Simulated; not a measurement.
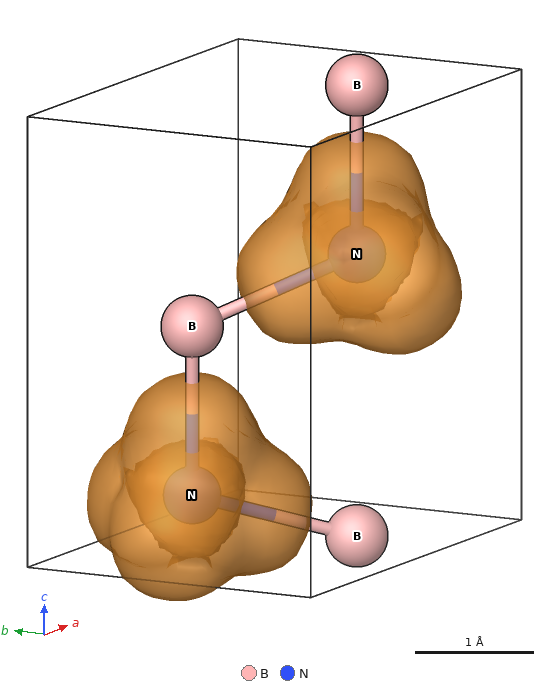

Figure 1: BN. Isosurface of the ELF at 0.7 (orange), seen at an oblique angle. Only the valence region is drawn (cores and ρ < 0.01 e/Å³ removed). Sticks mark near contacts.

Space group P6₃mc; a cell that goes back to a database of computed crystals (as listed there, or changed since), not necessarily the ambient phase; computed pressure about 22 GPa in this cell.

Level of theory: DFT PBE, scalar-relativistic, plane waves, PAW.

In a PAW calculation such maps are meaningful between the atoms, not at the nuclei.

> What do the ELF domains correspond to?

The ELF exceeds this value in two regions on N in which the atom's valence shell and bonds are merged, counted in one cell of 4 atoms. Any copies at cell faces, edges or corners count once.

Values along some short contacts:
B–N (1.54 Å): the ELF peaks at about 0.95 between the atoms: a polar covalent bond.

> Does the calculation give a band gap?

It is gapped, with a Kohn–Sham gap of 5.1 eV on the k-point mesh (the band edges may lie off the mesh, which would make the gap smaller).

Timing: the PBE cell relaxation behind this (4 atoms in its input) needed 14 s of wall time on one thread of AMD EPYC 7R43 (Zen 3), with a peak memory of 0.37 GiB. The host was shared, so the time is rough. The program was a development build.
